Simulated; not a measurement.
## Geometry relaxation of Ti$_{5}$Co (part 4 of 4)

Continued. System: Ti$_{5}$Co (slab, 6 atoms in the cell). Method: DFT r2SCAN, scalar-relativistic, plane waves, PAW, spin-polarised; cutoff 500 eV, 9×9×1 k-mesh, Gaussian smearing of 0.1 eV, collinear spins. The structure derives from an entry of the Crystallography Open Database. The input holds or restrains some coordinates. It belongs to a series of runs on one base structure; here: Co put at a top Ti site.

Geometry of the input (Å; fractional positions):
```
3.2518  0.0000  0.0000
0.0000  3.2518  0.0000
0.0000  0.0000  25.5036
Ti 0.5000  0.5000  0.3333
Ti 0.0000  0.0000  0.3970
Ti 0.5000  0.5000  0.4546
Ti 0.0000  0.0000  0.5119
Ti 0.5000  0.5000  0.5722
Co 0.5000  0.5000  0.6843
```

## Output, continued
```
  k-point 0 ↑: bands = ["-96.6819", "-58.6764", "-58.6764", "-58.3710", "-56.9197", "-56.6773", "-56.5622", "-56.3710", "-56.1808", "-32.2449", "-32.0182", "-32.0182", "-32.0085", "-31.8965", "-31.8965", "-31.8240", "-31.6870", "-31.6870", "-31.5574", "-31.4405", "-31.4405", "-31.3918", "-31.3918", "-31.3007", "-3.6590", "-2.3270", "-1.2767", "-0.3405", "0.0037", "0.1875", "0.3536", "0.4562", "0.5153", "0.5313", "0.5313", "1.0700", "1.4702", "2.6081", "2.9060", "3.0680", "3.0680", "3.3944", "3.3944", "3.4150", "3.8029", "3.9756", "3.9756", "4.1879"]
  k-point 1 ↑: bands = ["-96.6819", "-58.6772", "-58.6764", "-58.3709", "-56.9176", "-56.6717", "-56.5625", "-56.3729", "-56.1800", "-32.2479", "-32.0489", "-32.0121", "-31.9975", "-31.9458", "-31.8867", "-31.7917", "-31.7126", "-31.6871", "-31.5400", "-31.4511", "-31.4478", "-31.4044", "-31.3940", "-31.2973", "-3.4457", "-2.1384", "-1.1196", "-0.2626", "-0.0209", "0.2476", "0.3808", "0.4753", "0.5359", "0.5617", "0.6035", "1.2206", "1.4941", "2.4684", "2.8378", "2.9280", "3.0071", "3.0189", "3.5556", "3.6485", "3.7013", "3.8818", "4.2027", "4.4445"]
  k-point 2 ↑: bands = ["-96.6818", "-58.6792", "-58.6762", "-58.3707", "-56.9123", "-56.6565", "-56.5642", "-56.3777", "-56.1781", "-32.2576", "-32.0974", "-32.0193", "-32.0027", "-31.9973", "-31.8579", "-31.7711", "-31.7475", "-31.6891", "-31.5146", "-31.4794", "-31.4693", "-31.4271", "-31.3983", "-31.2910", "-2.8358", "-1.6150", "-0.7211", "-0.1254", "-0.0823", "0.2367", "0.3742", "0.5472", "0.6281", "0.7160", "0.9105", "1.4524", "1.7279", "2.3791", "2.5462", "2.6458", "2.6776", "3.0353", "3.5036", "3.5287", "3.8935", "4.0691", "4.3363", "4.4540"]
  k-point 14 ↓: bands = ["-94.1861", "-56.7998", "-56.7040", "-56.2284", "-55.9742", "-55.9742", "-55.7783", "-55.6973", "-55.4600", "-31.9924", "-31.9404", "-31.9385", "-31.8471", "-31.8465", "-31.8132", "-31.1387", "-31.1384", "-31.0005", "-30.9854", "-30.9702", "-30.8832", "-30.7030", "-30.5840", "-30.5819", "0.6577", "0.9078", "0.9448", "0.9690", "1.3454", "1.6709", "2.1666", "2.1787", "2.2308", "2.2771", "2.3943", "2.5860", "2.6100", "2.9908", "2.9924", "3.2384", "3.2889", "3.5789", "4.3755", "4.5233", "4.6349", "4.6831", "5.0481", "5.5140"]
--- Relaxed structure (8 steps of the walk, 8 accepted, 0 SCFs on fresh bases) ---
  F+E_penalty+E_count = -17648.50810818 eV   max|allowed force component| = 9.768e-3 eV/Å
  atoms:
    - { symbol: Ti, position: [0.49999999999999994, 0.49999999999999994, 0.3332865493] }
    - { symbol: Ti, position: [0.0, 0.0, 0.3970381835] }
    - { symbol: Ti, position: [0.49999999999999994, 0.49999999999999994, 0.45949218131502373] }
    - { symbol: Ti, position: [-1.5250892588959355e-33, 0.0, 0.5242992525208041] }
    - { symbol: Ti, position: [0.49999999999999994, 0.49999999999999994, 0.5941937956135693] }
    - { symbol: Co, position: [0.49999999999999994, 0.49999999999999994, 0.6757596054393133] }
--- Löwdin populations: 6 sites ---
  site symbol       q [e]    m [muB]
     0     Ti     11.7935     0.1823
     1     Ti     11.8676     0.7594
     2     Ti     11.8408     1.2597
     3     Ti     11.8497     0.9486
     4     Ti     11.7884    -0.3242
     5     Co     16.8315     1.6253
  spilling = 0.013356 (of n_electrons = 77.000000)
```

## File populations.tsv
```
# site	symbol	l	j	q_up	q_dn
# orbitals = lowdin
# n_electrons = 77.000000
# spilling = 0.013356
0	Ti	0_3S	-	0.979740	0.978052
0	Ti	0_4S	-	0.495030	0.510583
0	Ti	1_3P	-	2.995588	2.994618
0	Ti	2_3D	-	1.517569	1.322342
1	Ti	0_3S	-	0.962808	0.961910
1	Ti	0_4S	-	0.484832	0.468752
1	Ti	1_3P	-	2.995641	2.992814
1	Ti	2_3D	-	1.870230	1.130593
2	Ti	0_3S	-	0.962765	0.961842
2	Ti	0_4S	-	0.497624	0.452335
2	Ti	1_3P	-	2.995875	2.991580
2	Ti	2_3D	-	2.094026	0.884792
3	Ti	0_3S	-	0.965803	0.965413
3	Ti	0_4S	-	0.501622	0.467015
3	Ti	1_3P	-	2.996219	2.992827
3	Ti	2_3D	-	1.935504	1.025318
4	Ti	0_3S	-	0.968105	0.965205
4	Ti	0_4S	-	0.485107	0.481727
4	Ti	1_3P	-	2.995473	2.993355
4	Ti	2_3D	-	1.283436	1.616027
5	Co	0_3S	-	0.994658	0.995451
5	Co	0_4S	-	0.519854	0.502455
5	Co	1_3P	-	2.996249	2.996343
5	Co	2_3D	-	4.717653	3.108856
```

## Trajectory as extended XYZ (Å, eV, eV/Å), 8 frames, from step=1 to step=8
```
6
Lattice="3.2518 0.0000 0.0000 0.0000 3.2518 0.0000 0.0000 0.0000 25.5036" Properties=species:S:1:pos:R:3:forces:R:3 step=1 energy=-17647.74338
Ti    1.6259    1.6259    8.5000    0.0000   0.0000   0.2903
Ti    0.0000    0.0000   10.1259    0.0000   0.0000  -0.4339
Ti    1.6259    1.6259   11.5944    0.0000   0.0000  -0.0666
Ti    0.0000    0.0000   13.0540    0.0000   0.0000  -0.2881
Ti    1.6259    1.6259   14.5927    0.0000   0.0000   1.2516
Co    1.6259    1.6259   17.4527    0.0000   0.0000  -0.7525
6
Lattice="3.2518 0.0000 0.0000 0.0000 3.2518 0.0000 0.0000 0.0000 25.5036" Properties=species:S:1:pos:R:3:forces:R:3 step=2 energy=-17647.96236
Ti    1.6259    1.6259    8.5000    0.0000   0.0000   0.3812
Ti    0.0000    0.0000   10.1259    0.0000   0.0000  -0.3953
Ti    1.6259    1.6259   11.6087    0.0000   0.0000  -0.0303
Ti    0.0000    0.0000   13.0861    0.0000   0.0000   0.1712
Ti    1.6259    1.6259   14.7857    0.0000   0.0000   0.5892
Co    1.6259    1.6259   17.3879    0.0000   0.0000  -0.7173
6
Lattice="3.2518 0.0000 0.0000 0.0000 3.2518 0.0000 0.0000 0.0000 25.5036" Properties=species:S:1:pos:R:3:forces:R:3 step=3 energy=-17648.39117
Ti    1.6259    1.6259    8.5000    0.0000   0.0000   0.3228
Ti    0.0000    0.0000   10.1259    0.0000   0.0000  -0.8498
Ti    1.6259    1.6259   11.6227    0.0000   0.0000   0.0910
Ti    0.0000    0.0000   13.1373    0.0000   0.0000   0.5041
Ti    1.6259    1.6259   14.8939    0.0000   0.0000   0.2709
Co    1.6259    1.6259   17.1929    0.0000   0.0000  -0.3381
6
Lattice="3.2518 0.0000 0.0000 0.0000 3.2518 0.0000 0.0000 0.0000 25.5036" Properties=species:S:1:pos:R:3:forces:R:3 step=4 energy=-17648.48010
Ti    1.6259    1.6259    8.5000    0.0000   0.0000   0.4642
Ti    0.0000    0.0000   10.1259    0.0000   0.0000  -0.5017
Ti    1.6259    1.6259   11.7107    0.0000   0.0000  -0.0637
Ti    0.0000    0.0000   13.3341    0.0000   0.0000  -0.0748
Ti    1.6259    1.6259   15.0889    0.0000   0.0000  -0.4353
Co    1.6259    1.6259   17.0843    0.0000   0.0000   0.6084
6
Lattice="3.2518 0.0000 0.0000 0.0000 3.2518 0.0000 0.0000 0.0000 25.5036" Properties=species:S:1:pos:R:3:forces:R:3 step=5 energy=-17648.49844
Ti    1.6259    1.6259    8.5000    0.0000   0.0000   0.4469
Ti    0.0000    0.0000   10.1259    0.0000   0.0000  -0.5732
Ti    1.6259    1.6259   11.6971    0.0000   0.0000  -0.0002
Ti    0.0000    0.0000   13.3081    0.0000   0.0000   0.1462
Ti    1.6259    1.6259   15.0847    0.0000   0.0000   0.1869
Co    1.6259    1.6259   17.2180    0.0000   0.0000  -0.2038
6
Lattice="3.2518 0.0000 0.0000 0.0000 3.2518 0.0000 0.0000 0.0000 25.5036" Properties=species:S:1:pos:R:3:forces:R:3 step=6 energy=-17648.50648
Ti    1.6259    1.6259    8.5000    0.0000   0.0000   0.4877
Ti    0.0000    0.0000   10.1259    0.0000   0.0000  -0.4192
Ti    1.6259    1.6259   11.7354    0.0000   0.0000  -0.0461
Ti    0.0000    0.0000   13.3986    0.0000   0.0000   0.0190
Ti    1.6259    1.6259   15.1967    0.0000   0.0000  -0.1052
Co    1.6259    1.6259   17.2612    0.0000   0.0000   0.0645
6
Lattice="3.2518 0.0000 0.0000 0.0000 3.2518 0.0000 0.0000 0.0000 25.5036" Properties=species:S:1:pos:R:3:forces:R:3 step=7 energy=-17648.50811
Ti    1.6259    1.6259    8.5000    0.0000   0.0000   0.4762
Ti    0.0000    0.0000   10.1259    0.0000   0.0000  -0.4723
Ti    1.6259    1.6259   11.7187    0.0000   0.0000  -0.0094
Ti    0.0000    0.0000   13.3715    0.0000   0.0000   0.0102
Ti    1.6259    1.6259   15.1541    0.0000   0.0000  -0.0063
Co    1.6259    1.6259   17.2343    0.0000   0.0000   0.0011
6
Lattice="3.2518 0.0000 0.0000 0.0000 3.2518 0.0000 0.0000 0.0000 25.5036" Properties=species:S:1:pos:R:3:forces:R:3 step=8 energy=-17648.50811
Ti    1.6259    1.6259    8.5000    0.0000   0.0000   0.4758
Ti    0.0000    0.0000   10.1259    0.0000   0.0000  -0.4722
Ti    1.6259    1.6259   11.7187    0.0000   0.0000  -0.0088
Ti    0.0000    0.0000   13.3715    0.0000   0.0000   0.0098
Ti    1.6259    1.6259   15.1541    0.0000   0.0000  -0.0075
Co    1.6259    1.6259   17.2343    0.0000   0.0000   0.0029
```

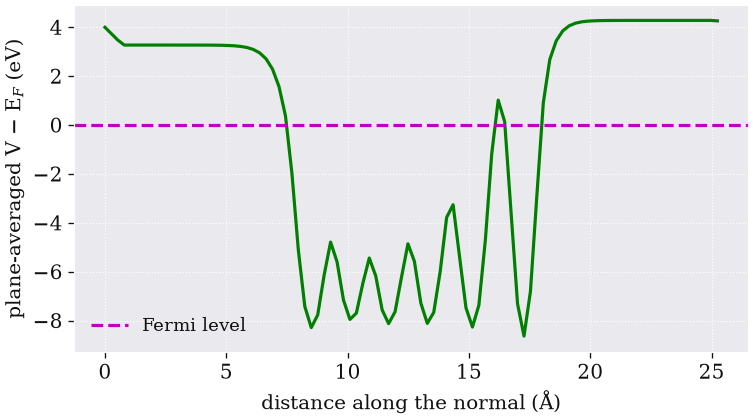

Fig. 1: Plane average of the electrostatic potential energy of an electron across the cell, from the Fermi level. The vacuum level lies 4.28 eV above the Fermi level on the upper side and 3.27 eV on the lower.

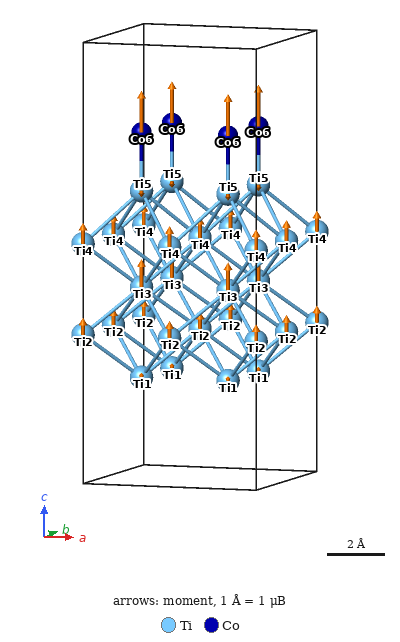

Fig. 2: Magnetic moments of the sites as orange arrows (ball-and-stick view of the 2 × 2 repeat of the cell, with the vacuum cut short, seen slightly off an axis; atoms are numbered from 1 in the order of the input); small moments hardly show. The run is collinear, so the axis drawn is arbitrary. Site moments: Co6 (1.49 μB); Ti3 (1.00 μB); Ti4 (0.75 μB); Ti2 (0.61 μB); Ti5 (−0.24 μB); Ti1 (0.16 μB). They are counted near the atoms and needn't add up to the moment of the cell.

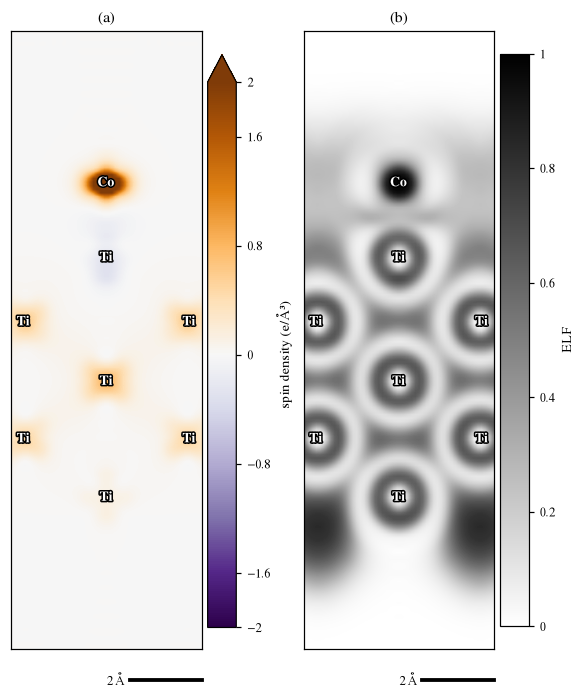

Fig. 3: (a) spin density; (b) ELF on the (110) plane of the calculation cell, a cut from vacuum to vacuum. The section cuts through Ti and Co sites. Ti–Co (2.08 Å): the ELF is about 0.25 at the midpoint; no shared electron pair. Ti–Ti (2.80 Å): the ELF is about 0.20 at the midpoint; no shared electron pair. Ti–Ti (2.91 Å): the ELF is about 0.20 at the midpoint; no shared electron pair. The strong features right at Ti and Co lie inside the PAW spheres (semicore, d or f shells) and say nothing about bonding. The cell of the calculation (6 atoms) carries 4.6 μB net. The plotted fields are those of the smooth pseudo-waves, so they aren't physical inside the PAW spheres.

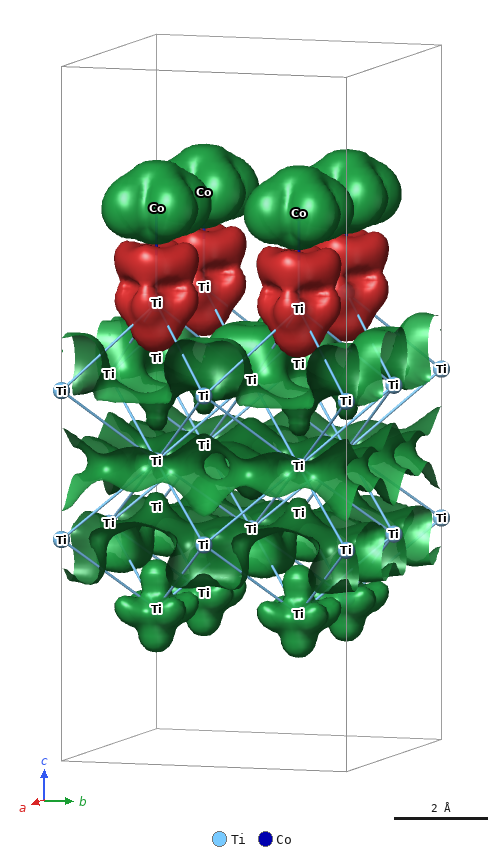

Fig. 4: Isosurfaces of the magnetisation density (up minus down) at +0.03 (green) and −0.03 e/Å³ (red), seen slightly off an axis. Sticks mark near contacts. The cell of the calculation (6 atoms) carries 4.6 μB net.

## Summary

```tsv
quantity	value
outcome	converged under the restraints of the input
electrons treated	77
free energy	−17648.5081 eV
work function, top face	4.28 eV
work function, bottom face	3.27 eV
Fermi energy	2.677 eV
gap on the k-point mesh	none (metallic)
net moment of the cell	4.63 μB
integrated absolute moment	5.61 μB
final volume	269.68 Å³
work function (upper face)	4.28 eV
largest force (length of the vector) at the end, held atoms and coordinates included	0.476 eV/Å
hardware	2 threads of Intel Xeon (Granite Rapids), 192 GiB of memory available, shared host
wall time	9 min (CPU time 18 min)
peak memory	1.6 GiB
```

The electronic state found may not be the lowest one. The program warns: the exchange-correlation potential is rough where the density is thin.
